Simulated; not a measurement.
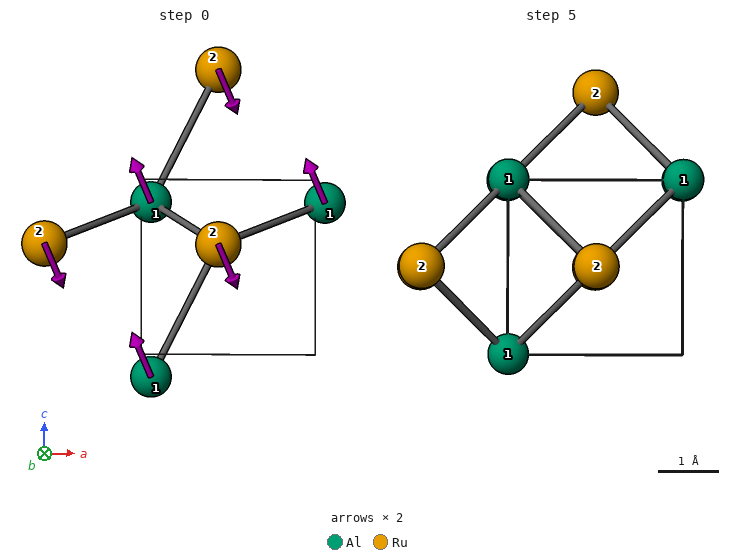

The structure of crystalline AlRu (set up in P1) before (left) and after (right) a relaxation, at one scale. The purple arrows give the displacements (the part carried along by the change of the cell is left out), magnified 2 times.

A ball-and-stick model of the cell of the calculation, seen along the b axis.

Case: all atoms moved at random, sigma 0.4 Å for each component, cell strained at random, sigma 0.01; relaxed back.

Level of theory: DFT LDA, scalar-relativistic, plane waves, PAW.

Input file:
```yaml
crystal:
  lattice:
    - [2.9377610768, 0.0224820181, -0.0076080687]
    - [0.0224820181, 2.959438443, 0.019553168]
    - [-0.0076080687, 0.019553168, 2.9517811818]
  atoms:
    - { symbol: Al, position: [0.0563676307, 0.0579963887, -0.1296693801] }
    - { symbol: Ru, position: [0.4436323693, 0.4420036113, 0.6296693801] }
basis:
  ecutwfc: 420
kpoints:
  mp_grid: { grid: [12, 12, 12] }
hamiltonian:
  xc: lda
scf:
  occupations: { method: gaussian, width: 0.15 }
output:
  forces: true
  stress: true
  eigenvalues: true
  write_density: true
  write_potential: true
  elf: true
  volumetric_format: npy
relax:
  adjacent_minimum: "off"
  f_tol: 0.01
  max_steps: 80
  cell: { stress_tol: 0.1 }
```

Run as
```bash
dft run input.yaml --threads 1 --pin off --max-ram 2560MiB --backend cpu --events-out ev --progress --plain --runs-dir out
```

Question: Summarise the run.

Answer: The energy falls by 5.424 eV per cell of the calculation in 4 accepted moves (5 points after the start). The largest force component goes from 12 to 0.00061 eV/Å. The pressure goes from 78.62 to −0.02 GPa. The SCF was repeated once at an unchanged geometry on a basis and grid sized afresh for the cell, which shifted the energy by 0.1 meV per cell of the calculation at most. The largest moves relative to the cell, 0.45 Å, are those of Al1 and Ru2. Al1 goes along [−1 −1 2]. By element the largest moves are Al 0.45 Å, Ru 0.45 Å. The volume changes by +0.4 %, with a 2.938 → 2.953 Å (+0.5 %), b 2.960 → 2.954 Å (−0.2 %), c 2.952 → 2.953 Å (+0.1 %), α 89.2° → 90.0°, β 90.3° → 90.0°, γ 89.1° → 90.0°. Among the contacts that change: Al1–Ru2 3.409 → 2.558 Å, Al1–Ru2 (another image) 1.766 → 2.558 Å, Al1–Ru2 (another image) 3.099 → 2.558 Å, Al1–Ru2 (another image) 3.073 → 2.558 Å. New near contacts form: Al1–Ru2 (3.07 → 2.56 Å), Al1–Ru2 (3.10 → 2.56 Å), Al1–Ru2 (3.41 → 2.56 Å). Bond angles that change, for instance: Al1–Ru2–Al1 141.4° → 180.0°, Ru2–Al1–Ru2 141.4° → 180.0°, Ru2–Al1–Ru2 140.9° → 109.5°. The space group (tolerance 0.01 Å) goes from P1 (No. 1) to Pm-3m (No. 221). Cost: 3.3 min on 1 thread of Intel(R) Xeon(R) Platinum 8259CL CPU @ 2.50GHz (Skylake/Cascade Lake), on a shared host, peak memory 0.72 GiB.
